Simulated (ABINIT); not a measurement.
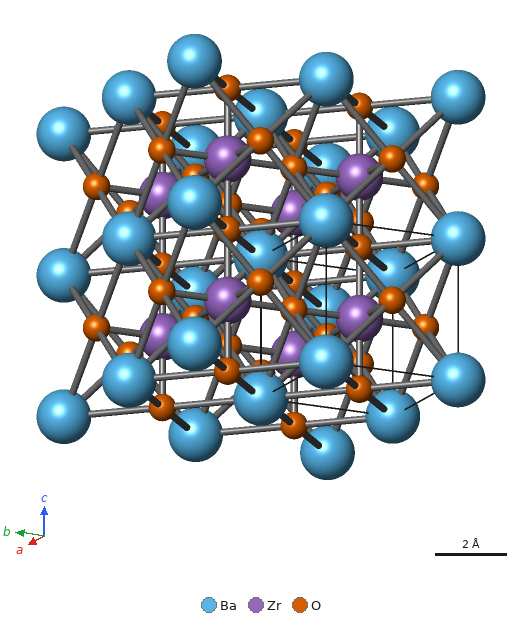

**Figure 1.** The input geometry (ball-and-stick view of the cell of the calculation, repeated 2 × 2 × 2, seen at an oblique angle). An atom can appear more than once, as a periodic image.

## BaZrO₃: geometry relaxation (part 1 of 3)

System: BaZrO₃ (Pm-3m, 5 atoms in the cell).
Method: Kohn-Sham DFT of a periodic cell, LDA, HGH LDA, no spin polarisation (ABINIT 10.8.3).

The structure derives from an entry of the Crystallography Open Database.

Output
```
.Version 10.8.3 of ABINIT
 Symmetries : space group Pm -3 m (#221); Bravais cP (primitive cubic)
================================================================================
 Values of the parameters that define the memory need of the present run
     intxc =       0    ionmov =       2      iscf =       7    lmnmax =       7
     lnmax =       7     mgfft =      90  mpssoang =       3    mqgrid =    4039
     natom =       5  nloc_mem =       1    nspden =       1   nspinor =       1
    nsppol =       1      nsym =      48    n1xccc =       0    ntypat =       3
    occopt =       3   xclevel =       1
       mpw =       34512          nfft =      729000          nkpt =          10
================================================================================
================================================================================

--------------------------------------------------------------------------------
------------- Echo of variables that govern the present computation ------------
--------------------------------------------------------------------------------
 -outvars: echo values of preprocessed input variables --------
            acell      7.9204846952E+00  7.9204846952E+00  7.9204846952E+00 Bohr
              amu      1.37327000E+02  9.12240000E+01  1.59994000E+01
          chkprim           0
      chksymtnons           0
          dilatmx      1.08000000E+00
             ecut      1.10000000E+02 Hartree
           ecutsm      5.00000000E-01 Hartree
           ionmov           2
              ixc           7
         kptrlatt        4    0    0      0    4    0      0    0    4
          kptrlen      3.16819388E+01
            natom           5
            nband          16
            ngfft          90      90      90
             nkpt          10
            nstep          80
             nsym          48
            ntime          50
           ntypat           3
           occopt           3
          optcell           2
           prtden           0
        prtebands           0
           prteig           0
            prtwf           0
          spgroup         221
           tolmxf      2.00000000E-05
           tolsym      1.00000000E-06
           tolvrs      1.00000000E-12
           tsmear      1.83747000E-03 Hartree
            typat      1  2  3  3  3
           xangst      0.0000000000E+00  0.0000000000E+00  0.0000000000E+00
                       2.0956699986E+00  2.0956699986E+00  2.0956699986E+00
                       2.0956699986E+00  2.0956699986E+00  0.0000000000E+00
                       2.0956699986E+00  0.0000000000E+00  2.0956699986E+00
                       0.0000000000E+00  2.0956699986E+00  2.0956699986E+00
            xcart      0.0000000000E+00  0.0000000000E+00  0.0000000000E+00
                       3.9602423476E+00  3.9602423476E+00  3.9602423476E+00
                       3.9602423476E+00  3.9602423476E+00  0.0000000000E+00
                       3.9602423476E+00  0.0000000000E+00  3.9602423476E+00
                       0.0000000000E+00  3.9602423476E+00  3.9602423476E+00
             xred      0.0000000000E+00  0.0000000000E+00  0.0000000000E+00
                       5.0000000000E-01  5.0000000000E-01  5.0000000000E-01
                       5.0000000000E-01  5.0000000000E-01  0.0000000000E+00
                       5.0000000000E-01  0.0000000000E+00  5.0000000000E-01
                       0.0000000000E+00  5.0000000000E-01  5.0000000000E-01
            znucl       56.00000   40.00000    8.00000

================================================================================

 chkinp: Checking input parameters for consistency.

================================================================================
== DATASET  1 ==================================================================

--- !DatasetInfo
iteration_state: {dtset: 1, }
dimensions: {natom: 5, nkpt: 10, mband: 16, nsppol: 1, nspinor: 1, nspden: 1, mpw: 34512, }
cutoff_energies: {ecut: 110.0, pawecutdg:  -1.0, }
electrons: {nelect:   2.40000000E+01, charge:   0.00000000E+00, occopt:   3.00000000E+00, tsmear:   1.83747000E-03, }
meta: {optdriver: 0, ionmov: 2, optcell: 2, iscf: 7, paral_kgb: 0, }
...

 Exchange-correlation functional for the present dataset will be:
  LDA: Perdew-Wang 92 LSD fit to Ceperley-Alder data - ixc=7
  J.P.Perdew and Y.Wang, PRB 45, 13244 (1992)

 Real(R)+Recip(G) space primitive vectors, cartesian coordinates (Bohr,Bohr^-1):
 R(1)=  7.9204847  0.0000000  0.0000000  G(1)=  0.1262549  0.0000000  0.0000000
 R(2)=  0.0000000  7.9204847  0.0000000  G(2)=  0.0000000  0.1262549  0.0000000
 R(3)=  0.0000000  0.0000000  7.9204847  G(3)=  0.0000000  0.0000000  0.1262549
 Unit cell volume ucvol=  4.9688430E+02 bohr^3
 Angles (23,13,12)=  9.00000000E+01  9.00000000E+01  9.00000000E+01 degrees

 getcut: wavevector=  0.0000  0.0000  0.0000  ngfft=  90  90  90
         ecut(hartree)=    128.304   => boxcut(ratio)=   2.22846

 getcut : COMMENT -
  Note that boxcut > 2.2 ; recall that boxcut=Gcut(box)/Gcut(sphere) = 2
  is sufficient for exact treatment of convolution.
  Such a large boxcut is a waste : you could raise ecut
  e.g. ecut=  159.291007 Hartrees makes boxcut=2

--- Pseudopotential description ------------------------------------------------
- pspini: atom type   1  psp file is ./Ba.hgh
  56.00000   2.00000     10605                znucl, zion, pspdat
    3    1    2    0      2001   0.00000      pspcod,pspxc,lmax,lloc,mmax,r2well

 pspatm : COMMENT -
  the projectors are not normalized,
  so that the KB energies are not consistent with
  definition in PRB44, 8503 (1991).
  However, this does not influence the results obtained hereafter.

- pspini: atom type   2  psp file is ./Zr.hgh
  40.00000   4.00000     10605                znucl, zion, pspdat
    3    1    2    0      2001   0.00000      pspcod,pspxc,lmax,lloc,mmax,r2well

 pspatm : COMMENT -
  the projectors are not normalized,
  so that the KB energies are not consistent with
  definition in PRB44, 8503 (1991).
  However, this does not influence the results obtained hereafter.

- pspini: atom type   3  psp file is ./O.hgh
   8.00000   6.00000     10605                znucl, zion, pspdat
    3    1    1    0      2001   0.00000      pspcod,pspxc,lmax,lloc,mmax,r2well

 pspatm : COMMENT -
  the projectors are not normalized,
  so that the KB energies are not consistent with
  definition in PRB44, 8503 (1991).
  However, this does not influence the results obtained hereafter.

   6.53493852E+02                                ecore*ucvol(ha*bohr**3)
--------------------------------------------------------------------------------

================================================================================

=== [ionmov= 2] Broyden-Fletcher-Goldfarb-Shanno method (forces)
================================================================================

--- Iteration: ( 1/50) Internal Cycle: (1/1)
--------------------------------------------------------------------------------

---SELF-CONSISTENT-FIELD CONVERGENCE--------------------------------------------

--- !BeginCycle
iteration_state: {dtset: 1, itime: 1, icycle: 1, }
solver: {iscf: 7, nstep: 80, nline: 4, wfoptalg: 0, }
tolerances: {tolvrs: 1.00E-12, }
...

     iter   Etot(hartree)      deltaE(h)  residm     vres2
 ETOT  1  -51.889944438590    -5.189E+01 1.962E-01 1.341E+03
 ETOT  2  -52.152888318863    -2.629E-01 2.046E-02 1.216E+03
 ETOT  3  -52.206534063422    -5.365E-02 3.883E-03 2.121E+01
 ETOT  4  -52.206252313555     2.817E-04 8.106E-04 3.108E+01
 ETOT  5  -52.207543528137    -1.291E-03 7.943E-04 7.883E-01
 ETOT  6  -52.207570965944    -2.744E-05 5.022E-04 7.625E-03
 ETOT  7  -52.207570840114     1.258E-07 4.104E-04 3.974E-03
 ETOT  8  -52.207571012160    -1.720E-07 3.028E-04 2.675E-06
 ETOT  9  -52.207571012258    -9.704E-11 2.124E-04 2.294E-07
 ETOT 10  -52.207571012300    -4.255E-11 3.149E-04 3.623E-09
 ETOT 11  -52.207571012286     1.432E-11 8.840E-05 2.324E-10
 ETOT 12  -52.207571012279     6.530E-12 5.018E-04 1.367E-12
 ETOT 13  -52.207571012300    -2.117E-11 9.112E-05 1.505E-13

 At SCF step   13       vres2   =  1.51E-13 < tolvrs=  1.00E-12 =>converged.

 Cartesian components of stress tensor (hartree/bohr^3)
  sigma(1 1)=  3.47349471E-04  sigma(3 2)=  0.00000000E+00
  sigma(2 2)=  3.47349471E-04  sigma(3 1)=  0.00000000E+00
  sigma(3 3)=  3.47349471E-04  sigma(2 1)=  0.00000000E+00

--- !ResultsGS
iteration_state: {dtset: 1, itime: 1, icycle: 1, }
comment   : Summary of ground state results
lattice_vectors:
- [  7.9204847,   0.0000000,   0.0000000, ]
- [  0.0000000,   7.9204847,   0.0000000, ]
- [  0.0000000,   0.0000000,   7.9204847, ]
lattice_lengths: [   7.92048,    7.92048,    7.92048, ]
lattice_angles: [ 90.000,  90.000,  90.000, ] # degrees, (23, 13, 12)
lattice_volume:   4.9688430E+02
convergence: {deltae: -2.117E-11, res2:  1.505E-13, residm:  9.112E-05, diffor: null, }
etotal    :  -5.22075710E+01
entropy   :   0.00000000E+00
fermie    :   1.52598361E-01
cartesian_stress_tensor: # hartree/bohr^3
- [  3.47349471E-04,   0.00000000E+00,   0.00000000E+00, ]
- [  0.00000000E+00,   3.47349471E-04,   0.00000000E+00, ]
- [  0.00000000E+00,   0.00000000E+00,   3.47349471E-04, ]
pressure_GPa:  -1.0219E+01
xred      :
- [  0.0000E+00,   0.0000E+00,   0.0000E+00, Ba]
- [  5.0000E-01,   5.0000E-01,   5.0000E-01, Zr]
- [  5.0000E-01,   5.0000E-01,   0.0000E+00,  O]
- [  5.0000E-01,   0.0000E+00,   5.0000E-01,  O]
- [  0.0000E+00,   5.0000E-01,   5.0000E-01,  O]
cartesian_forces: # hartree/bohr
- [ -0.00000000E+00,  -0.00000000E+00,  -0.00000000E+00, ]
- [ -0.00000000E+00,  -0.00000000E+00,  -0.00000000E+00, ]
- [ -0.00000000E+00,  -0.00000000E+00,  -0.00000000E+00, ]
- [ -0.00000000E+00,  -0.00000000E+00,  -0.00000000E+00, ]
- [ -0.00000000E+00,  -0.00000000E+00,  -0.00000000E+00, ]
force_length_stats: {min:   0.00000000E+00, max:   0.00000000E+00, mean:   0.00000000E+00, }
...

 Integrated electronic density in atomic spheres:
 ------------------------------------------------
 Atom  Sphere_radius  Integrated_density
    1        2.00000          0.08912198
    2        2.00000          0.96323197
    3        2.00000          6.13958156
    4        2.00000          6.13958156
    5        2.00000          6.13958156

---OUTPUT-----------------------------------------------------------------------

 Cartesian coordinates (xcart) [bohr]
  0.00000000000000E+00  0.00000000000000E+00  0.00000000000000E+00
  3.96024234760000E+00  3.96024234760000E+00  3.96024234760000E+00
  3.96024234760000E+00  3.96024234760000E+00  0.00000000000000E+00
  3.96024234760000E+00  0.00000000000000E+00  3.96024234760000E+00
  0.00000000000000E+00  3.96024234760000E+00  3.96024234760000E+00
 Reduced coordinates (xred)
  0.00000000000000E+00  0.00000000000000E+00  0.00000000000000E+00
  5.00000000000000E-01  5.00000000000000E-01  5.00000000000000E-01
  5.00000000000000E-01  5.00000000000000E-01  0.00000000000000E+00
  5.00000000000000E-01  0.00000000000000E+00  5.00000000000000E-01
  0.00000000000000E+00  5.00000000000000E-01  5.00000000000000E-01
 Cartesian forces (fcart) [Ha/bohr]; max,rms= 0.00000E+00 0.00000E+00 (free atoms)
 -0.00000000000000E+00 -0.00000000000000E+00 -0.00000000000000E+00
 -0.00000000000000E+00 -0.00000000000000E+00 -0.00000000000000E+00
 -0.00000000000000E+00 -0.00000000000000E+00 -0.00000000000000E+00
 -0.00000000000000E+00 -0.00000000000000E+00 -0.00000000000000E+00
 -0.00000000000000E+00 -0.00000000000000E+00 -0.00000000000000E+00
 Gradient of E wrt nuclear positions in reduced coordinates (gred)
  0.00000000000000E+00  0.00000000000000E+00  0.00000000000000E+00
  0.00000000000000E+00  0.00000000000000E+00  0.00000000000000E+00
  0.00000000000000E+00  0.00000000000000E+00  0.00000000000000E+00
  0.00000000000000E+00  0.00000000000000E+00  0.00000000000000E+00
  0.00000000000000E+00  0.00000000000000E+00  0.00000000000000E+00
 Scale of Primitive Cell (acell) [bohr]
  7.92048469520000E+00  7.92048469520000E+00  7.92048469520000E+00
 Real space primitive translations (rprimd) [bohr]
  7.92048469520000E+00  0.00000000000000E+00  0.00000000000000E+00
  0.00000000000000E+00  7.92048469520000E+00  0.00000000000000E+00
  0.00000000000000E+00  0.00000000000000E+00  7.92048469520000E+00
 Unitary Cell Volume (ucvol) [Bohr^3]=  4.96884303137017E+02
 Angles (23,13,12)= [degrees]
  9.00000000000000E+01  9.00000000000000E+01  9.00000000000000E+01
 Lengths [Bohr]
  7.92048469520000E+00  7.92048469520000E+00  7.92048469520000E+00
 Stress tensor in cartesian coordinates (strten) [Ha/bohr^3]
  3.47349471297504E-04  0.00000000000000E+00  0.00000000000000E+00
  0.00000000000000E+00  3.47349471297501E-04  0.00000000000000E+00
  0.00000000000000E+00  0.00000000000000E+00  3.47349471297501E-04
 Total energy (etotal) [Ha]= -5.22075710123004E+01

--- Iteration: ( 2/50) Internal Cycle: (1/1)
--------------------------------------------------------------------------------

---SELF-CONSISTENT-FIELD CONVERGENCE--------------------------------------------
```

Run time: the LDA cell relaxation behind this (5 atoms in its input) needed 8.8 min on one thread of Intel Xeon 6975P-C (Granite Rapids). Launch command: `abinit run.abi > log 2>&1`. The host was shared with other jobs, which can slow a run.
